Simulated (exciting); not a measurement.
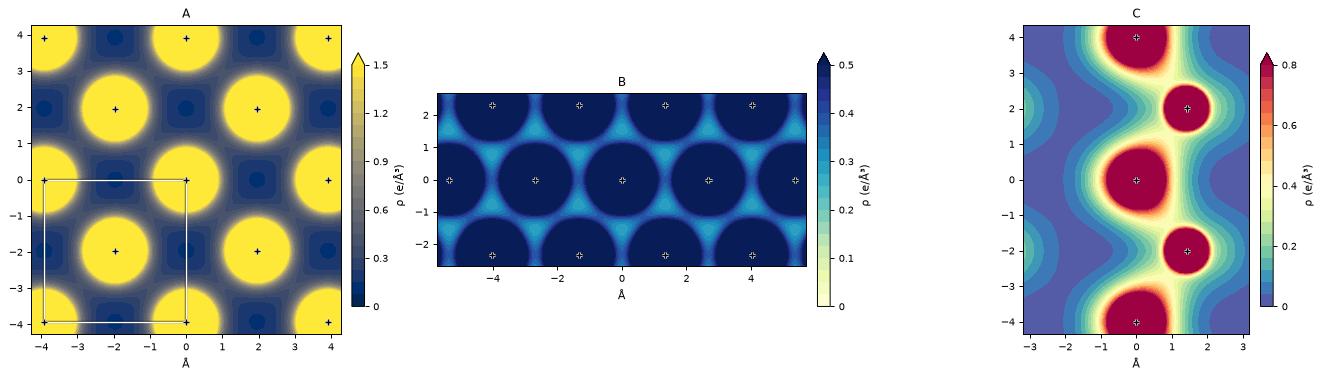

The total electron density of 3 systems, each on a plane through atoms (crosses mark nuclei in the plane).

Computed with exciting sodium, Kohn-Sham DFT of a periodic cell, PBE, all-electron LAPW+lo, shipped species files.

System 1: Rh, the (111) plane of the conventional cell. Space group Fm-3m.

```
Rh
1.0
     3.79570    0.00000    0.00000
     0.00000    3.79570    0.00000
     0.00000    0.00000    3.79570
Rh
4
Direct
  0.00000 0.00000 0.00000
  0.50000 0.50000 0.00000
  0.50000 0.00000 0.50000
  0.00000 0.50000 0.50000
```

System 2: Pt, the (100) plane of the conventional cell. Space group Fm-3m.

```cif
data_structure
_symmetry_space_group_name_H-M 'P 1'
_symmetry_Int_Tables_number 1
_cell_length_a 3.9218
_cell_length_b 3.9218
_cell_length_c 3.9218
_cell_angle_alpha 90.000
_cell_angle_beta 90.000
_cell_angle_gamma 90.000
_cell_volume 60.32
loop_
_atom_site_label
_atom_site_type_symbol
_atom_site_fract_x
_atom_site_fract_y
_atom_site_fract_z
_atom_site_occupancy
Pt1 Pt 0.00000 0.00000 0.00000 1
Pt2 Pt 0.50000 0.50000 0.00000 1
Pt3 Pt 0.50000 0.00000 0.50000 1
Pt4 Pt 0.00000 0.50000 0.50000 1
```

System 3: AlAs, the (011) plane of the conventional cell. Space group F-43m.

```cif
data_structure
_symmetry_space_group_name_H-M 'P 1'
_symmetry_Int_Tables_number 1
_cell_length_a 5.6608
_cell_length_b 5.6608
_cell_length_c 5.6608
_cell_angle_alpha 90.000
_cell_angle_beta 90.000
_cell_angle_gamma 90.000
_cell_volume 181.40
loop_
_atom_site_label
_atom_site_type_symbol
_atom_site_fract_x
_atom_site_fract_y
_atom_site_fract_z
_atom_site_occupancy
As1 As 0.75000 0.75000 0.25000 1
As2 As 0.25000 0.75000 0.75000 1
As3 As 0.25000 0.25000 0.25000 1
As4 As 0.75000 0.25000 0.75000 1
Al1 Al 0.50000 0.50000 0.00000 1
Al2 Al 0.00000 0.50000 0.50000 1
Al3 Al 0.00000 0.00000 0.00000 1
Al4 Al 0.50000 0.00000 0.50000 1
```

Question: Which map belongs to which system?

Answer: Panel A is system 2, Pt: the plane holds Pt. Pt–Pt (2.77 Å): the density is about 0.38 e/Å³ at the midpoint. Panel B is system 1, Rh: the plane holds Rh. Rh–Rh (2.68 Å): ρ is about 0.38 e/Å³ halfway. Panel C is system 3, AlAs: the plane holds As and Al. Al–As (2.45 Å): ρ at the midpoint is about 0.48 e/Å³.

Run times: 3 timed runs behind this (PBE single point) needed 26 s to 2.9 min of wall time each, on one thread of Intel Xeon Platinum 8488C (Sapphire Rapids). Launch command: `OMP_NUM_THREADS=1 exciting_smp`. The hosts were shared with other jobs.
